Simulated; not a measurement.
Geometry relaxation of Al₈P₈H (part 4 of 4)

Continued. System: Al₈P₈H (slab, 17 atoms in the cell). Method: DFT PBE, scalar-relativistic, plane waves, PAW, PAW set soft_1; cutoff 420 eV, 6×6×1 k-mesh, Gaussian smearing of 0.05 eV, collinear spins. The structure derives from an entry of the Crystallography Open Database. The run did not end well. The input holds or restrains some coordinates.

Geometry of the input (Å; fractional positions):
```
7.7874  0.0000  0.0000
-3.8937  6.7441  0.0000
0.0000  0.0000  18.9407
P  0.0000  0.0000  0.2112
P  0.0000  0.5000  0.2112
P  0.5000  0.0000  0.2112
P  0.5000  0.5000  0.2112
Al 0.1667  0.3333  0.2531
Al 0.1667  0.8333  0.2531
Al 0.6667  0.3333  0.2531
Al 0.6667  0.8333  0.2531
P  0.1667  0.3333  0.3928
P  0.1667  0.8333  0.3928
P  0.6667  0.3333  0.3928
P  0.6667  0.8333  0.3928
Al 0.3333  0.1667  0.3593
Al 0.3333  0.6667  0.3593
Al 0.8333  0.1667  0.3593
Al 0.8333  0.6667  0.3593
H  0.5000  0.5000  0.3652
```

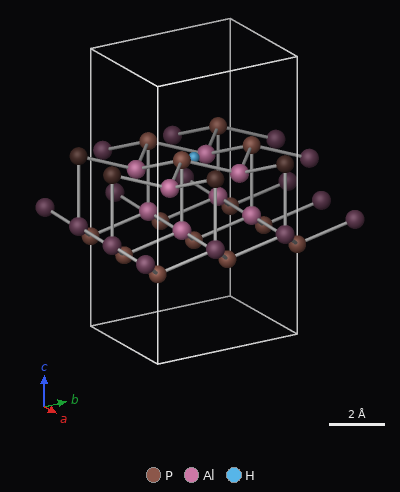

Figure 1. The geometry at step 2 of the log (ball-and-stick view of the cell of the calculation, with the vacuum cut short, seen slightly off an axis; neighbours outside the cell are drawn fainter).

## Output, continued
```
Dipole field:    D = 0.053178 V/Å  (p = 0.292337 e·Å, saw-weighted, corrected)
Work function:   Φ+ = 5.1032 eV   Φ− = 6.1104 eV
Levels:          The Fermi level and band energies are counted from a zero that moves with the ramp; work functions are not
--- Per-component energies (eV) ---
  E_band       = -424.746876
  E_kinetic    = 730.896007
  E_local      = -12032.460239  (includes V_loc(G=0)·N_el)
  E_nonlocal   = 340.422766
  E_hartree    = 5674.344800
  E_xc         = -885.562363
  E_vxc        = -721.873837  (∫ρ·V_xc dr)
  E_paw        = -8221.367810  (= ΣΔE_a)
  E_vpaw       = -90.249712  (= ΣTr[D̂ρ^β])
  E_aug_tail   = -0.000781  (compensation charges beyond the density's cutoff)
  E_efield     = 0.007773  (sawtooth field / dipole correction)
  E_vefield    = -0.170422  (∫n·V_field dr)
  E_ewald      = 4030.925572
  E_smearing   = -0.003045  (= −TS)
  E_closure    = 0.000000  (closes the sum)
  Σ components = -10362.797320   (vs F -10362.797320, Δ=0.00e0)
--- Forces (eV/Å), atoms counted from 1 ---
  atom   1  P      0.01035985    -0.00598126     0.51549249
  atom   2  P      0.00000000     0.01196253     0.51549249
  atom   3  P     -0.01035985    -0.00598126     0.51549249
  atom   4  P     -0.00000000     0.00000000     0.56766797
  atom   5  Al    -0.05999697    -0.03463926    -0.41578760
  atom   6  Al    -0.00000000     0.00000000    -0.44514091
  atom   7  Al     0.05999697    -0.03463926    -0.41578760
  atom   8  Al     0.00000000     0.06927853    -0.41578760
  atom   9  P      0.36058050     0.20818125     0.02379462
  atom  10  P      0.00000000    -0.00000000     0.01859647
  atom  11  P     -0.36058050     0.20818125     0.02379462
  atom  12  P     -0.00000000    -0.41636250     0.02379462
  atom  13  Al     0.00000000     0.17146926    -0.08553508
  atom  14  Al     0.14849673    -0.08573463    -0.08553508
  atom  15  Al    -0.00000000     0.00000000    -0.49212630
  atom  16  Al    -0.14849673    -0.08573463    -0.08553508
  atom  17  H      0.00000000    -0.00000000     0.23710195
  max |Σ_I F_I| component: 7.56e-6 eV/Å
--- Band table (eV; the first three rows and the last of 14) ---
  k-point 0 ↑: bands = ["-13.8786", "-12.3518", "-12.3518", "-12.3341", "-12.1203", "-10.9875", "-10.9582", "-10.9582", "-8.8717", "-8.0964", "-8.0964", "-7.0325", "-6.9734", "-6.9734", "-6.4654", "-4.7244", "-4.7244", "-4.6473", "-4.2080", "-4.2080", "-4.2032", "-3.4983", "-3.4974", "-3.4974", "-3.1344", "-3.1344", "-3.1214", "-2.8368", "-2.8368", "-2.8153", "-2.7679", "-2.1314", "-2.1314", "-1.4000", "-1.4000", "-0.7501", "-0.0391", "0.3226", "0.3226", "0.7781", "1.2068", "1.2657", "1.2657", "1.6044", "1.6044", "2.1254", "2.2691", "2.2691", "2.3020", "2.7871"]
  k-point 1 ↑: bands = ["-13.8122", "-12.5233", "-12.3636", "-12.3415", "-12.0637", "-11.0625", "-10.9714", "-10.9558", "-8.7025", "-8.0063", "-7.9044", "-6.9286", "-6.8877", "-6.7784", "-6.4180", "-5.3135", "-4.9785", "-4.6369", "-4.3986", "-4.2533", "-4.2508", "-4.0759", "-3.6151", "-3.4998", "-3.4909", "-3.0767", "-2.9478", "-2.7133", "-2.6501", "-2.6498", "-2.5983", "-2.5564", "-2.2142", "-1.2105", "-1.0691", "-0.6012", "0.2408", "0.4227", "0.5688", "0.9916", "1.3171", "1.4522", "1.5151", "1.5331", "1.8292", "2.2416", "2.3144", "2.3599", "2.3797", "2.5907"]
  k-point 2 ↑: bands = ["-13.6209", "-12.8830", "-12.3865", "-12.3721", "-11.8914", "-11.3148", "-10.9654", "-10.9522", "-8.2920", "-7.7776", "-7.3706", "-6.7576", "-6.7173", "-6.3716", "-6.3021", "-6.0423", "-5.4925", "-5.0812", "-4.6028", "-4.4746", "-4.3873", "-4.3851", "-3.9957", "-3.9768", "-3.8854", "-3.4903", "-2.9230", "-2.6018", "-2.5474", "-2.4506", "-2.4362", "-2.4284", "-2.0554", "-0.7479", "-0.6439", "-0.4485", "0.2109", "0.7828", "1.2665", "1.3506", "1.5323", "1.6377", "1.6921", "1.7287", "2.1971", "2.4228", "2.4677", "2.5466", "2.6160", "2.9525"]
  k-point 6 ↓: bands = ["-13.2936", "-13.0297", "-12.9779", "-12.0891", "-11.5065", "-11.4664", "-11.4571", "-10.7510", "-7.9523", "-7.5072", "-6.7543", "-6.5892", "-6.5808", "-6.4546", "-6.1061", "-6.0879", "-6.0747", "-5.1388", "-5.0790", "-4.9468", "-4.8675", "-4.3396", "-4.2022", "-4.1815", "-3.7774", "-3.4242", "-3.4062", "-3.3933", "-2.4610", "-2.3810", "-2.3672", "-2.3531", "-1.1997", "-0.9197", "0.0895", "0.1028", "0.2450", "1.5996", "1.6258", "1.6516", "1.7340", "1.8216", "1.8942", "2.0350", "2.0958", "2.0968", "2.3160", "2.6010", "2.6038", "2.6263"]
End of that report.
Error: SIGTERM received: cancelled by the caller after 3 completed ionic steps
```

## Trajectory as extended XYZ (Å, eV, eV/Å), 3 frames, from step=1 to step=3
```
17
Lattice="7.7874 0.0000 0.0000 -3.8937 6.7441 0.0000 0.0000 0.0000 18.9407" Properties=species:S:1:pos:R:3:forces:R:3 step=1 energy=-10362.68891
P     0.0000    0.0000    4.0000   -0.0030   0.0018   0.4821
P    -1.9468    3.3720    4.0000    0.0000  -0.0035   0.4821
P     3.8937    0.0000    4.0000    0.0030   0.0018   0.4821
P     1.9468    3.3720    4.0000    0.0000   0.0000   0.5543
Al    0.0000    2.2480    4.7948   -0.0788  -0.0455  -0.4275
Al   -1.9468    5.6201    4.7948    0.0000   0.0000  -0.4309
Al    3.8937    2.2480    4.7948    0.0788  -0.0455  -0.4275
Al    1.9468    5.6201    4.7948    0.0000   0.0910  -0.4275
P     0.0000    2.2480    7.4407    0.2176   0.1256   0.0184
P    -1.9468    5.6201    7.4407    0.0000   0.0000   0.0044
P     3.8937    2.2480    7.4407   -0.2176   0.1256   0.0184
P     1.9468    5.6201    7.4407    0.0000  -0.2513   0.0184
Al    1.9468    1.1240    6.8052    0.0000   0.1862  -0.0649
Al    0.0000    4.4961    6.8052    0.1612  -0.0931  -0.0649
Al    5.8405    1.1240    6.8052    0.0000   0.0000  -0.3618
Al    3.8937    4.4961    6.8052   -0.1612  -0.0931  -0.0649
H     1.9468    3.3720    6.9165    0.0000   0.0000   0.2097
17
Lattice="7.7874 0.0000 0.0000 -3.8937 6.7441 0.0000 0.0000 0.0000 18.9407" Properties=species:S:1:pos:R:3:forces:R:3 step=2 energy=-10362.74258
P     0.0000    0.0000    4.0000    0.0020  -0.0011   0.4975
P    -1.9468    3.3720    4.0000    0.0000   0.0023   0.4975
P     3.8937    0.0000    4.0000   -0.0020  -0.0011   0.4975
P     1.9468    3.3720    4.0000    0.0000   0.0000   0.5491
Al    0.0000    2.2480    4.7948   -0.0667  -0.0385  -0.4270
Al   -1.9468    5.6201    4.7948    0.0000   0.0000  -0.4390
Al    3.8937    2.2480    4.7948    0.0667  -0.0385  -0.4270
Al    1.9468    5.6201    4.7948    0.0000   0.0771  -0.4270
P     0.0000    2.2480    7.4407    0.3057   0.1765   0.0249
P    -1.9468    5.6201    7.4407    0.0000   0.0000   0.0189
P     3.8937    2.2480    7.4407   -0.3057   0.1765   0.0249
P     1.9468    5.6201    7.4407    0.0000  -0.3530   0.0249
Al    1.9468    1.1240    6.8052    0.0000   0.1791  -0.0859
Al    0.0000    4.4961    6.8052    0.1551  -0.0896  -0.0859
Al    5.8405    1.1240    6.8052    0.0000   0.0000  -0.4623
Al    3.8937    4.4961    6.8052   -0.1551  -0.0896  -0.0859
H     1.9468    3.3720    7.1115    0.0000   0.0000   0.3050
17
Lattice="7.7874 0.0000 0.0000 -3.8937 6.7441 0.0000 0.0000 0.0000 18.9407" Properties=species:S:1:pos:R:3:forces:R:3 step=3 energy=-10362.79732
P     0.0000    0.0000    4.0000    0.0104  -0.0060   0.5155
P    -1.9468    3.3720    4.0000    0.0000   0.0120   0.5155
P     3.8937    0.0000    4.0000   -0.0104  -0.0060   0.5155
P     1.9468    3.3720    4.0000    0.0000   0.0000   0.5677
Al    0.0000    2.2480    4.7948   -0.0600  -0.0346  -0.4158
Al   -1.9468    5.6201    4.7948    0.0000   0.0000  -0.4451
Al    3.8937    2.2480    4.7948    0.0600  -0.0346  -0.4158
Al    1.9468    5.6201    4.7948    0.0000   0.0693  -0.4158
P     0.0000    2.2480    7.4407    0.3606   0.2082   0.0238
P    -1.9468    5.6201    7.4407    0.0000   0.0000   0.0186
P     3.8937    2.2480    7.4407   -0.3606   0.2082   0.0238
P     1.9468    5.6201    7.4407    0.0000  -0.4164   0.0238
Al    1.9468    1.1240    6.8052    0.0000   0.1715  -0.0855
Al    0.0000    4.4961    6.8052    0.1485  -0.0857  -0.0855
Al    5.8405    1.1240    6.8052    0.0000   0.0000  -0.4921
Al    3.8937    4.4961    6.8052   -0.1485  -0.0857  -0.0855
H     1.9468    3.3720    7.3065    0.0000   0.0000   0.2371
```

## What the run reported

```csv
quantity,value
outcome,stopped at the time limit
wall time,13 min
peak memory,1.3 GiB
```

The run was cut off by its time limit, so the output is incomplete. Warnings of the run: starting moments were lost or changed.
